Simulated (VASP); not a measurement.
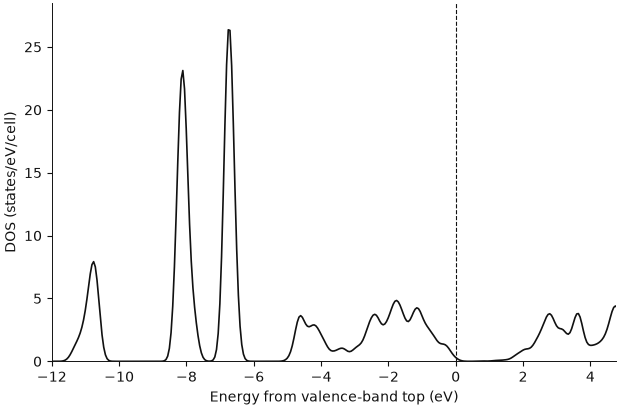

Density of states. Energies are counted from the top of the valence band. The curve is built from the levels of the k mesh with Gaussians 0.3 eV wide, which also blur the band edges.

This input was run:

INCAR:
```
ENCUT = 520.000000
SIGMA = 0.020000
EDIFF = 1.00e-07
GGA = PE
PREC = Accurate
IBRION = -1
ISIF = 2
ISMEAR = -1
NBANDS = 26
NELM = 120
NSW = 0
LASPH = .TRUE.
LCHARG = .FALSE.
LWAVE = .FALSE.
LREAL = .FALSE.
```

KPOINTS:
```
KPOINTS created by Atomic Simulation Environment
0
Gamma
6 6 6
0 0 0
```

POSCAR:
```
Zn Cd Te
 1.0000000000000000
     2.2356543478927637    1.2907556395875115    7.2846182769970467
    -2.2356543478927637    1.2907556395875115    7.2846182769970467
     0.0000000000000000   -2.5815112791250221    7.2846182770059063
 Zn  Cd  Te
   1   1   2
Cartesian
  0.0000000000000001  0.0000000000250421 10.9450983085932840
 -0.0000000000000001  0.0000000000499350 21.8250100077020512
 -0.0000000000000001  0.0000000000435046 19.0148285945871898
 -0.0000000000000000  0.0000000000190201  8.3131638765528564
```

Run as:
```bash
mpirun -np 1 vasp_std
```

System: ZnCdTe2, space group R3m (No. 160), 4 atoms in the cell, uniaxial (z) strain −1.0%.

Method: DFT, PBE, plane waves, PAW, 6×6×6 k mesh, Fermi-Dirac smearing of 0.02 eV (VASP 6.6.1).

Is there a gap at the Fermi level, and how wide?

There is a gap; over the k points computed it is 0.76 eV (direct among those points).

How wide is the upper valence band?

The upper group of valence states starts about 4.9 eV under the valence-band top, with a gap beneath it; it holds about 12 electrons a cell.

Spin-orbit coupling is left out, which matters for Te.

Run time: the PBE single point behind this (4 atoms in its input) took 4.8 min of wall time on one MPI rank of Intel Xeon Platinum 8488C. The host was shared, so the time is rough.
